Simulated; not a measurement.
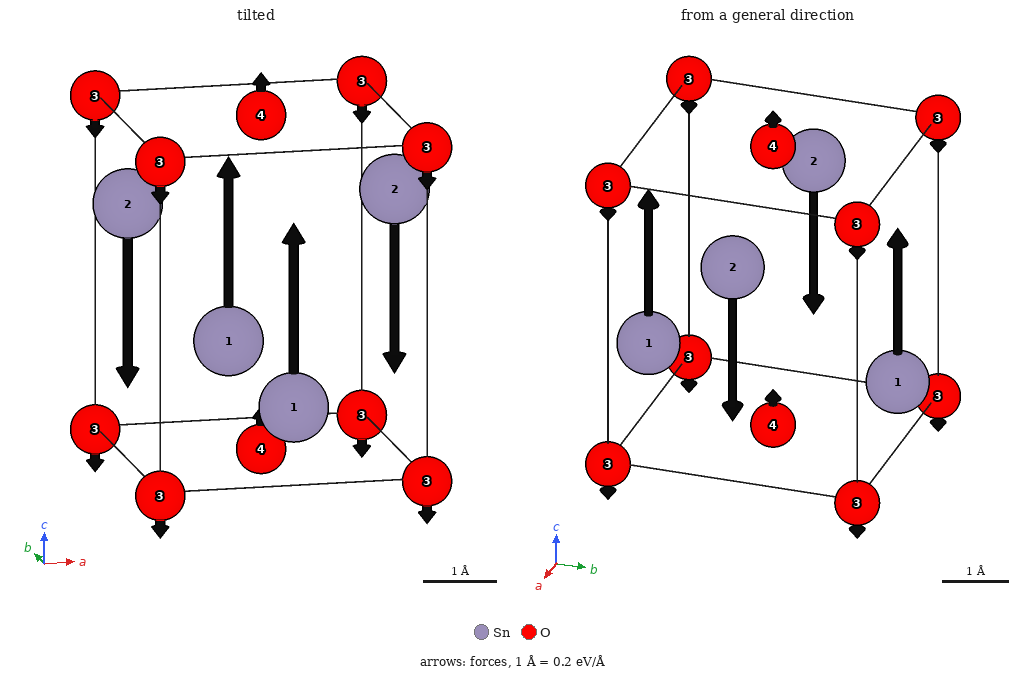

This spheres-only model is shown slightly off an axis and from a general direction. The simulation cell is drawn as a box. The arrows are the computed forces on the atoms.

System: SnO. Electronic-structure method: DFT, PBE, plane waves, PAW. Parameters: a kinetic-energy cutoff of 420 eV, 6×6×6 k-mesh, Fermi-Dirac smearing of 0.02 eV, no spin polarisation.

> Is the structure at rest?

No. The atoms still feel forces of up to about 0.44 eV/Å, far above a usual threshold of 0.01 to 0.03 eV/Å.

> On which atom is the force largest?

Sn1 and Sn2, about 0.44 eV/Å.

Provenance: a structure based on an entry of the Crystallography Open Database. The cell was then strained or its atoms displaced on purpose. The program was used for an electronic-structure calculation on it.

The PBE single point behind this (4 atoms in its input) needed 1.7 s of wall time on 4 threads of Intel Xeon Platinum 8375C (Ice Lake), with a peak memory of 0.43 GiB. The host was shared, so the time is rough. The program was a development build.
